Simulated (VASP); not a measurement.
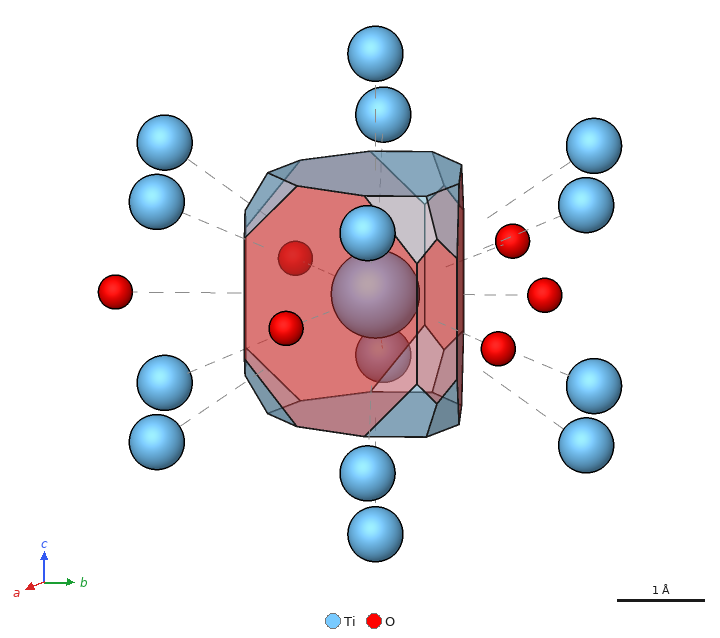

Voronoi cell (the region closer to this atom than to any other), computed from the atomic positions without radii. Central atom: Ti1 (1a) in TiO; faces take the colour of the neighbour behind them. Origin: a cell listed in the Materials Project, as set up for an electronic-structure calculation.

TiO, space group P-62m (No. 189), a = 4.989 Å, b = 4.989 Å, c = 2.873 Å, α = 90.00°, β = 90.00°, γ = 120.00°

```csv
site,Wyckoff,x,y,z
Ti1,1a,0.0000,0.0000,0.0000
Ti2,2d,0.3333,0.6667,0.5000
O,3f,0.0000,0.3944,0.0000
```

Give the Voronoi index ⟨n3,n4,n5,n6,…⟩ (numbers of faces with 3, 4, 5, 6 … edges).

20 faces, index ⟨0,12,0,3,0,3,2⟩.

What is the volume of this Voronoi cell?

12.9 Å³, against a mean of 10.3 Å³ per atom in this structure.

Timing: the PBE single point behind this (6 atoms in its input) took 84 s (wall time) on one MPI rank of Intel Xeon Platinum 8488C (Sapphire Rapids). Command: `mpirun -np 1 vasp_std > vasp.out`. The host was shared with other jobs.
